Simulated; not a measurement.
**WO3: a line through a two-coordinate scan**

One line of a two-coordinate grid on WO₃ (P4/nmm, No. 129; 8 atoms in the cell): c/a of the conventional cell at fixed volume is varied, at shift of W1 along [0 0 1] = 0.00 Å.

Program: an electronic-structure code. Level of theory: DFT PBEsol, scalar-relativistic, plane waves, PAW. These are calculated values, not measurements.

17 further runs of the same task are left out: 17 set aside as unsound or not needed.

### Step 1. The starting structure

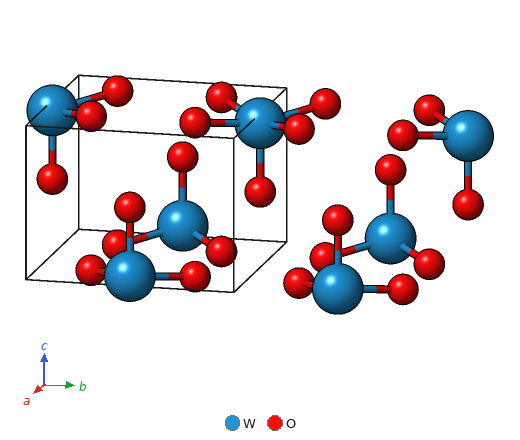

Start, viewed slightly off an axis; tungsten blue, oxygen red. 1×2×1 cells are drawn. Atoms on the faces are drawn again on the opposite ones.

As a file:

```
W O
1.0
     5.31472    0.00000    0.00000
     0.00000    5.31472    0.00000
     0.00000    0.00000    3.93430
W O
2 6
Cartesian
  2.6574 0.0000 3.6796
  0.0000 2.6574 0.2547
  1.3287 3.9860 0.0000
  3.9860 3.9860 0.0000
  3.9860 1.3287 0.0000
  1.3287 1.3287 0.0000
  2.6574 0.0000 1.9260
  0.0000 2.6574 2.0083
```

It is the result of an earlier relaxation at this level (volume 13.89 Å³/atom; gap on the mesh: 0.58 eV).

### Step 2. What is varied

Atoms count from 1 in the order of the input.

The energy is mapped over a free internal coordinate and the cell.

The axes are (1) shift of W1 along [0 0 1], its symmetry partners moved as symmetry demands (measured in the relaxed cell): 7 values from −0.15 Å; (2) c/a of the conventional cell at fixed volume: 7 values from 0.644 to 0.837.

Nothing else is relaxed (all other coordinates fixed). Energies count from the relaxed crystal. Points are written as (first, second).

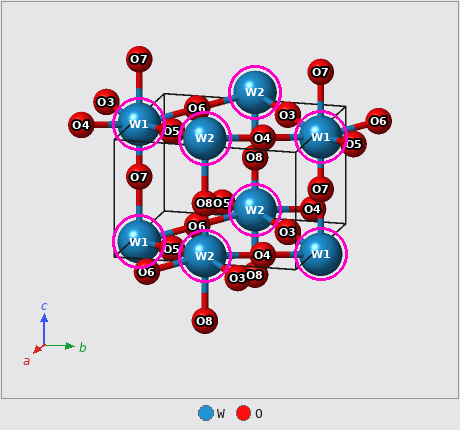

The geometry at (0.00 Å, 0.644). Rings mark the moved atoms.

### Step 3. Grid point (0.00 Å, 0.644)

Contents of input.yaml:

```yaml
crystal:
  lattice:
    - [5.567336976, 0.0, 0.0]
    - [0.0, 5.567336976, 0.0]
    - [0.0, 0.0, 3.5853650126]
  atoms:
    - { symbol: W, position: [0.5, 0.0, 0.935262868] }
    - { symbol: W, position: [0.0, 0.5, 0.064737132] }
    - { symbol: O, position: [0.25, 0.75, 0.0] }
    - { symbol: O, position: [0.75, 0.75, 0.0] }
    - { symbol: O, position: [0.75, 0.25, 0.0] }
    - { symbol: O, position: [0.25, 0.25, 0.0] }
    - { symbol: O, position: [0.5, 0.0, 0.4895444443] }
    - { symbol: O, position: [0.0, 0.5, 0.5104555557] }
basis:
  ecutwfc: 520.0
kpoints:
  mp_grid: { grid: [6, 6, 8] }
hamiltonian:
  xc: pbesol
  pseudopotentials: { kind: paw, paw: { folder: soft_1 } }
scf:
  occupations: { method: gaussian, width: 0.05 }
output:
  forces: true
  stress: true
  eigenvalues: true
```

On the command line:

```
> dft run input.yaml --threads 2 --pin off --max-ram 4096MiB --backend cpu --events-out ev --progress --plain --runs-dir out
```

Log, shortened:

```text
Warning: <dir> the record states the generating functional pbe (its physics header spells it `PBE`), which answers neither for hamiltonian.xc's functional nor for the pbesol family's — results may be inconsistent (PPs are generated against a specific XC)
[...]
Warning: RAYON_NUM_THREADS=2 ignored (pool sized by the plan → 2); use --threads N
[...]
Pseudopotentials: kind: paw
Pseudopotential: W, paw, valence charge 14, recommended cutoff 420 eV (normal), <dir>
Pseudopotential: O, paw, valence charge 6, recommended cutoff 420 eV (normal), <dir>
Functional definition: PBEsol
[...]
Crystal: 8 atoms, lattice volume = 111.129 Å³
Basis set: ecut = 520 eV, 3033 PW (Γ), exchange–correlation on 90×90×54 points (8 copies of the dense FFT grid, shifted against one another)
Bands: 40, of which v1, the nominal top of the filled ones, is band 32 counted from 1 (31 counted from 0)
Symmetry: 16 space group operations
Space group: P4/nmm (ITA 129), of the structure as read, at distance tolerance 4.8e-5 Å
k-points: 50 of 288
[...]
SCF iter   1: F=—  HF=-23883.069220 eV  |F-HF|=—  |Δ(HF+E_count)|=         —  Δρ=1.20e-1  dr2=1.51e1  ethr=3.10e-3  ⟨swp⟩=5.7  Hψ=7353  notcnv=0
[...]
SCF iter  10: F=-23879.746890 eV  HF=-23879.746890 eV  |F-HF|=3.01e-8  |Δ(HF+E_count)|=   1.37e-6  Δρ=3.28e-6  dr2=1.12e-8  ethr=1.56e-10  ⟨swp⟩=6.4  Hψ=8885  notcnv=0
[...]
SCF converged after 10 iterations
Free energy (F): -23879.746890 eV
[...]
E sigma→0 (E₀):  -23879.746890 eV
Fermi energy:    6.356699 eV
[...]
--- Forces (eV/Å), atoms counted from 1 ---
  atom   1  W     -0.00000000     0.00000000     8.92051449
  atom   2  W      0.00000000     0.00000000    -8.92051449
  atom   3  O     -0.00000000    -0.00000000    -0.00000000
  atom   4  O      0.00000000    -0.00000000     0.00000000
  atom   5  O     -0.00000000    -0.00000000    -0.00000000
  atom   6  O      0.00000000    -0.00000000    -0.00000000
  atom   7  O     -0.00000000     0.00000000    -7.84960161
  atom   8  O      0.00000000     0.00000000     7.84960161
[...]
--- Stress (GPa, compression-positive) ---
      -21.759994      -0.000000      -0.000000
       -0.000000     -21.759994       0.000000
       -0.000000       0.000000      70.839066
  P = ⅓ Tr σ = 9.1064 GPa (91.064 kbar)
--- Band table (eV; the first three rows and the last of 50) ---
[...]
```

Wall time 21 s (2 threads of Arm Neoverse N1, shared host); peak memory 0.52 GiB.

On the map this point reads 348 meV/atom.

### Step 4. Point (0.00 Å, 0.676)

Changes to input.yaml since step 3:

```diff
@@ -2,5 +2,5 @@
   lattice:
-    - [5.567336976, 0.0, 0.0]
-    - [0.0, 5.567336976, 0.0]
-    - [0.0, 0.0, 3.5853650126]
+    - [5.477795555, 0.0, 0.0]
+    - [0.0, 5.477795555, 0.0]
+    - [0.0, 0.0, 3.7035375747]
   atoms:
```

On the command line:

```
> dft run input.yaml --threads 2 --pin off --max-ram 4096MiB --backend cpu --events-out ev --progress --plain --runs-dir out
```

Log, shortened:

```text
Warning: <dir> the record states the generating functional pbe (its physics header spells it `PBE`), which answers neither for hamiltonian.xc's functional nor for the pbesol family's — results may be inconsistent (PPs are generated against a specific XC)
[...]
Warning: RAYON_NUM_THREADS=2 ignored (pool sized by the plan → 2); use --threads N
[...]
[... 4 set-up lines as earlier in the session ...]
[...]
Crystal: 8 atoms, lattice volume = 111.129 Å³
Basis set: ecut = 520 eV, 2961 PW (Γ), exchange–correlation on 90×90×60 points (8 copies of the dense FFT grid, shifted against one another)
Bands: 40, of which v1, the nominal top of the filled ones, is band 32 counted from 1 (31 counted from 0)
[... 2 set-up lines as earlier in the session ...]
k-points: 50 of 288
[...]
SCF iter   1: F=—  HF=-23884.646845 eV  |F-HF|=—  |Δ(HF+E_count)|=         —  Δρ=1.18e-1  dr2=1.49e1  ethr=3.10e-3  ⟨swp⟩=5.7  Hψ=7260  notcnv=0  defer=1
[...]
SCF iter  10: F=-23881.406401 eV  HF=-23881.406401 eV  |F-HF|=3.20e-8  |Δ(HF+E_count)|=   1.36e-6  Δρ=2.69e-6  dr2=6.16e-9  ethr=1.56e-10  ⟨swp⟩=8.7  Hψ=8151  notcnv=0
[...]
SCF converged after 10 iterations
Free energy (F): -23881.406401 eV
[...]
E sigma→0 (E₀):  -23881.406401 eV
Fermi energy:    6.323914 eV
[...]
--- Forces (eV/Å), atoms counted from 1 ---
  atom   1  W      0.00000000     0.00000000     5.36239019
  atom   2  W      0.00000000     0.00000000    -5.36239019
  atom   3  O      0.00000000     0.00000000     0.00000000
  atom   4  O      0.00000000     0.00000000     0.00000000
  atom   5  O      0.00000000    -0.00000000     0.00000000
  atom   6  O      0.00000000    -0.00000000     0.00000000
  atom   7  O      0.00000000     0.00000000    -4.56992621
  atom   8  O      0.00000000     0.00000000     4.56992621
[...]
--- Stress (GPa, compression-positive) ---
      -14.978704       0.000000       0.000000
        0.000000     -14.978704       0.000000
        0.000000       0.000000      40.887640
  P = ⅓ Tr σ = 3.6434 GPa (36.434 kbar)
--- Band table (eV; the first three rows and the last of 50) ---
[...]
```

Wall time 21 s (2 threads of Arm Neoverse N1, shared host); peak memory 0.52 GiB.

Energy on the map's scale: 140 meV/atom.

### Step 5. The run at (0.00 Å, 0.708)

Changes to input.yaml since step 4:

```diff
@@ -2,5 +2,5 @@
   lattice:
-    - [5.477795555, 0.0, 0.0]
-    - [0.0, 5.477795555, 0.0]
-    - [0.0, 0.0, 3.7035375747]
+    - [5.393750133, 0.0, 0.0]
+    - [0.0, 5.393750133, 0.0]
+    - [0.0, 0.0, 3.8198538442]
   atoms:
```

On the command line:

```
> dft run input.yaml --threads 2 --pin off --max-ram 4096MiB --backend cpu --events-out ev --progress --plain --runs-dir out
```

Log, shortened:

```text
Warning: <dir> the record states the generating functional pbe (its physics header spells it `PBE`), which answers neither for hamiltonian.xc's functional nor for the pbesol family's — results may be inconsistent (PPs are generated against a specific XC)
[...]
Warning: RAYON_NUM_THREADS=2 ignored (pool sized by the plan → 2); use --threads N
[...]
[... 4 set-up lines as earlier in the session ...]
[...]
Crystal: 8 atoms, lattice volume = 111.129 Å³
Basis set: ecut = 520 eV, 2995 PW (Γ), exchange–correlation on 90×90×60 points (8 copies of the dense FFT grid, shifted against one another)
Bands: 40, of which v1, the nominal top of the filled ones, is band 32 counted from 1 (31 counted from 0)
[... 2 set-up lines as earlier in the session ...]
k-points: 50 of 288
[...]
SCF iter   1: F=—  HF=-23885.465780 eV  |F-HF|=—  |Δ(HF+E_count)|=         —  Δρ=1.16e-1  dr2=1.48e1  ethr=3.10e-3  ⟨swp⟩=5.8  Hψ=7281  notcnv=0  defer=2
[...]
SCF iter   9: F=-23882.271523 eV  HF=-23882.271523 eV  |F-HF|=5.70e-9  |Δ(HF+E_count)|=   8.40e-8  Δρ=3.60e-6  dr2=6.28e-9  ethr=1.56e-10  ⟨swp⟩=6.1  Hψ=7861  notcnv=0
[...]
SCF converged after 9 iterations
Free energy (F): -23882.271523 eV
[...]
E sigma→0 (E₀):  -23882.271523 eV
Fermi energy:    6.273854 eV
[...]
--- Forces (eV/Å), atoms counted from 1 ---
  atom   1  W      0.00000000     0.00000000     2.43391929
  atom   2  W      0.00000000     0.00000000    -2.43391929
  atom   3  O      0.00000000     0.00000000     0.00000000
  atom   4  O      0.00000000    -0.00000000    -0.00000000
  atom   5  O      0.00000000     0.00000000    -0.00000000
  atom   6  O      0.00000000    -0.00000000     0.00000000
  atom   7  O      0.00000000     0.00000000    -1.99643048
  atom   8  O      0.00000000     0.00000000     1.99643048
[...]
--- Stress (GPa, compression-positive) ---
       -7.734356       0.000000       0.000000
        0.000000      -7.734356       0.000000
        0.000000       0.000000      17.756721
  P = ⅓ Tr σ = 0.7627 GPa (7.627 kbar)
--- Band table (eV; the first three rows and the last of 50) ---
[...]
```

Wall time 21 s (2 threads of Arm Neoverse N1, shared host); peak memory 0.53 GiB.

Energy on the map's scale: 32 meV/atom.

### Step 6. The run at (0.00 Å, 0.772)

Changes to input.yaml since step 5:

```diff
@@ -2,5 +2,5 @@
   lattice:
-    - [5.393750133, 0.0, 0.0]
-    - [0.0, 5.393750133, 0.0]
-    - [0.0, 0.0, 3.8198538442]
+    - [5.240195055, 0.0, 0.0]
+    - [0.0, 5.240195055, 0.0]
+    - [0.0, 0.0, 4.047002641]
   atoms:
```

On the command line:

```
> dft run input.yaml --threads 2 --pin off --max-ram 4096MiB --backend cpu --events-out ev --progress --plain --runs-dir out
```

Log, shortened:

```text
Warning: <dir> the record states the generating functional pbe (its physics header spells it `PBE`), which answers neither for hamiltonian.xc's functional nor for the pbesol family's — results may be inconsistent (PPs are generated against a specific XC)
[...]
Warning: RAYON_NUM_THREADS=2 ignored (pool sized by the plan → 2); use --threads N
[...]
[... 4 set-up lines as earlier in the session ...]
[...]
Crystal: 8 atoms, lattice volume = 111.129 Å³
Basis set: ecut = 520 eV, 3003 PW (Γ), exchange–correlation on 80×80×64 points (8 copies of the dense FFT grid, shifted against one another)
Bands: 40, of which v1, the nominal top of the filled ones, is band 32 counted from 1 (31 counted from 0)
[... 2 set-up lines as earlier in the session ...]
k-points: 50 of 288
[...]
SCF iter   1: F=—  HF=-23885.487180 eV  |F-HF|=—  |Δ(HF+E_count)|=         —  Δρ=1.16e-1  dr2=1.47e1  ethr=3.10e-3  ⟨swp⟩=5.9  Hψ=7258  notcnv=0  defer=2
[...]
SCF iter  10: F=-23882.310418 eV  HF=-23882.310418 eV  |F-HF|=2.39e-8  |Δ(HF+E_count)|=   1.14e-6  Δρ=3.80e-6  dr2=1.44e-8  ethr=1.56e-10  ⟨swp⟩=9.2  Hψ=8459  notcnv=0
[...]
SCF converged after 10 iterations
Free energy (F): -23882.310418 eV
[...]
E sigma→0 (E₀):  -23882.310418 eV
Fermi energy:    6.132115 eV
[...]
--- Forces (eV/Å), atoms counted from 1 ---
  atom   1  W      0.00000000     0.00000000    -2.06020002
  atom   2  W      0.00000000     0.00000000     2.06020002
  atom   3  O      0.00000000     0.00000000     0.00000000
  atom   4  O      0.00000000    -0.00000000     0.00000000
  atom   5  O      0.00000000     0.00000000     0.00000000
  atom   6  O      0.00000000    -0.00000000     0.00000000
  atom   7  O      0.00000000     0.00000000     1.54011305
  atom   8  O      0.00000000     0.00000000    -1.54011305
[...]
--- Stress (GPa, compression-positive) ---
        8.198312       0.000000       0.000000
        0.000000       8.198312       0.000000
        0.000000       0.000000     -13.576172
  P = ⅓ Tr σ = 0.9402 GPa (9.402 kbar)
--- Band table (eV; the first three rows and the last of 50) ---
[...]
```

Run time: 19 s. Hardware: 2 threads of Arm Neoverse N1, shared host; peak memory 0.52 GiB.

That is 27 meV/atom from the zero.

### Step 7. The run at (0.00 Å, 0.804)

Changes to input.yaml since step 6:

```diff
@@ -2,5 +2,5 @@
   lattice:
-    - [5.240195055, 0.0, 0.0]
-    - [0.0, 5.240195055, 0.0]
-    - [0.0, 0.0, 4.047002641]
+    - [5.1695425058, 0.0, 0.0]
+    - [0.0, 5.1695425058, 0.0]
+    - [0.0, 0.0, 4.1583799917]
   atoms:
```

On the command line:

```
> dft run input.yaml --threads 2 --pin off --max-ram 4096MiB --backend cpu --events-out ev --progress --plain --runs-dir out
```

Log, shortened:

```text
Warning: <dir> the record states the generating functional pbe (its physics header spells it `PBE`), which answers neither for hamiltonian.xc's functional nor for the pbesol family's — results may be inconsistent (PPs are generated against a specific XC)
[...]
Warning: RAYON_NUM_THREADS=2 ignored (pool sized by the plan → 2); use --threads N
[...]
[... 4 set-up lines as earlier in the session ...]
[...]
Crystal: 8 atoms, lattice volume = 111.129 Å³
Basis set: ecut = 520 eV, 3019 PW (Γ), exchange–correlation on 80×80×64 points (8 copies of the dense FFT grid, shifted against one another)
Bands: 40, of which v1, the nominal top of the filled ones, is band 32 counted from 1 (31 counted from 0)
[... 2 set-up lines as earlier in the session ...]
k-points: 50 of 288
[...]
SCF iter   1: F=—  HF=-23884.917774 eV  |F-HF|=—  |Δ(HF+E_count)|=         —  Δρ=1.17e-1  dr2=1.47e1  ethr=3.10e-3  ⟨swp⟩=6.0  Hψ=7314  notcnv=0  defer=4
[...]
SCF iter  10: F=-23881.718492 eV  HF=-23881.718492 eV  |F-HF|=3.49e-8  |Δ(HF+E_count)|=   1.20e-6  Δρ=3.26e-6  dr2=1.16e-8  ethr=1.56e-10  ⟨swp⟩=9.3  Hψ=8553  notcnv=0
[...]
SCF converged after 10 iterations
Free energy (F): -23881.718492 eV
[...]
E sigma→0 (E₀):  -23881.718492 eV
Fermi energy:    6.045712 eV
[...]
--- Forces (eV/Å), atoms counted from 1 ---
  atom   1  W      0.00000000     0.00000000    -3.85032246
  atom   2  W      0.00000000     0.00000000     3.85032246
  atom   3  O      0.00000000    -0.00000000     0.00000000
  atom   4  O      0.00000000     0.00000000     0.00000000
  atom   5  O      0.00000000    -0.00000000     0.00000000
  atom   6  O      0.00000000    -0.00000000     0.00000000
  atom   7  O      0.00000000     0.00000000     2.71862788
  atom   8  O      0.00000000     0.00000000    -2.71862788
[...]
--- Stress (GPa, compression-positive) ---
       16.916152       0.000000       0.000000
        0.000000      16.916152       0.000000
        0.000000       0.000000     -23.903303
  P = ⅓ Tr σ = 3.3097 GPa (33.097 kbar)
--- Band table (eV; the first three rows and the last of 50) ---
[...]
```

Run time: 19 s. Hardware: 2 threads of Arm Neoverse N1, shared host; peak memory 0.51 GiB.

On the map this point reads 101 meV/atom.

### Step 8. What came out

```
c/a of the conventional cell at fixed volume  step  energy (meV/atom)  slope (meV/atom per unit)  pressure (GPa)  band gap on the k-mesh (eV)  largest force on an atom (eV/Å)
                                       0.644     3                348                      −8311             9.1                         0.35                              8.9
                                       0.676     4                140                      −4776             3.6                         0.44                              5.4
                                       0.708     5                 32                      −2081             0.8                         0.51                              2.4
                                       0.740     –                  0                         −1             0.0                         0.58                              0.0
                                       0.772     6                 27                       1630             0.9                         0.64                              2.1
                                       0.804     7                101                       2933             3.3                         0.69                              3.9
                                       0.837     –                213                       3991             6.9                         0.61                              5.4
```

Energies count from the relaxed crystal. Rows without a step come from runs not printed here or follow by symmetry. Slopes come from the forces (and the stress, where the cell changes), not from differences of energies.

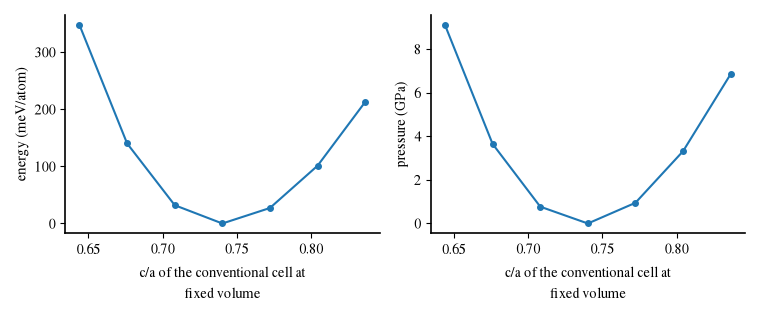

Energy and pressure along the line.

In words: Along the line the energy is lowest at 0.740, 0 meV/atom from the zero. A fit to energies and slopes at the lowest point and its two neighbours puts the minimum at 0.7402, with a curvature of about 57000 meV/atom per (unit)². The well is lopsided: two grid steps out, the energy rises by 140 meV/atom towards smaller values and 101 meV/atom towards larger ones. The highest point computed, at 0.644, lies 348 meV/atom above the lowest. This is one cut through a surface in two coordinates; it holds the lowest point sampled, which need not be a minimum. These runs have no spin-orbit coupling; with W it would split and shift bands.

These are semilocal Kohn-Sham gaps, which aren't the measured quantity. Such gaps usually fall short of the measured ones.
